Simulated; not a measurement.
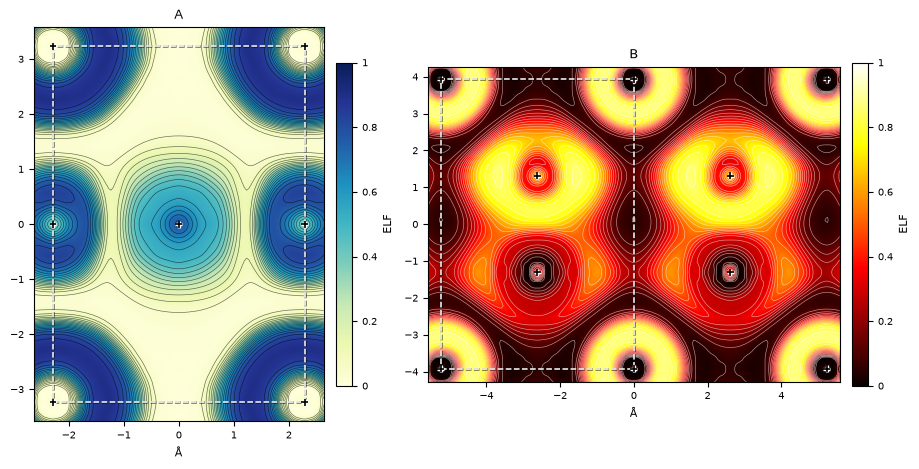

The electron localisation function of 2 systems, each on a plane through atoms (crosses mark nuclei in the plane).

Method: DFT PBEsol, scalar-relativistic, plane waves, PAW.

System 1: BaGaSi, the (110) plane of the conventional cell. Space group P-6m2; a structure from a database of computed crystals, not necessarily the ambient phase; changed on purpose from its base cell (strained and moved within a subgroup); computed pressure about −6 GPa in this cell; computed without spin polarisation.

```
Ba Ga Si
1.0
     4.53423    0.00000    0.00000
    -2.26712    3.92676    0.00000
     0.00000    0.00000    5.23370
Ba Ga Si
1 1 1
Direct
  0.00000 0.00000 0.00000
  0.33333 0.66667 0.50000
  0.66667 0.33333 0.50000
```

System 2: CsHgF₃, the (011̄) plane of the conventional cell. Space group Pm-3m.

```xyz
5
Lattice="4.5700 0.0000 0.0000 0.0000 4.5700 0.0000 0.0000 0.0000 4.5700" Properties=species:S:1:pos:R:3 pbc="T T T"
Cs    0.0000    0.0000    0.0000
Hg    2.2850    2.2850    2.2850
F     0.0000    2.2850    2.2850
F     2.2850    0.0000    2.2850
F     2.2850    2.2850    0.0000
```

### Match each panel to its system.

Panel A is system 2, CsHgF₃: the plane holds Cs, Hg and F. Hg–F (2.29 Å): the ELF is about 0.15 at the midpoint; no shared electron pair shows on this line. Panel B is system 1, BaGaSi: the plane holds Ba, Ga and Si. Ga–Si (2.62 Å): the ELF peaks at about 0.85 in the valence shell of Si, 1.0 Å from its nucleus, and is about 0.70 at the midpoint.

Of two timed runs behind this (PBEsol single point; inputs of 3 to 5 atoms), the shorter needed 3.4 s of wall time and the longer 11 s, on one thread (processor not recorded). Launch command: `dft run input.yaml --threads 1 --pin off --max-ram 1331MiB --backend cpu --events-out ev --progress --plain --runs-dir out`. The program was a development build.
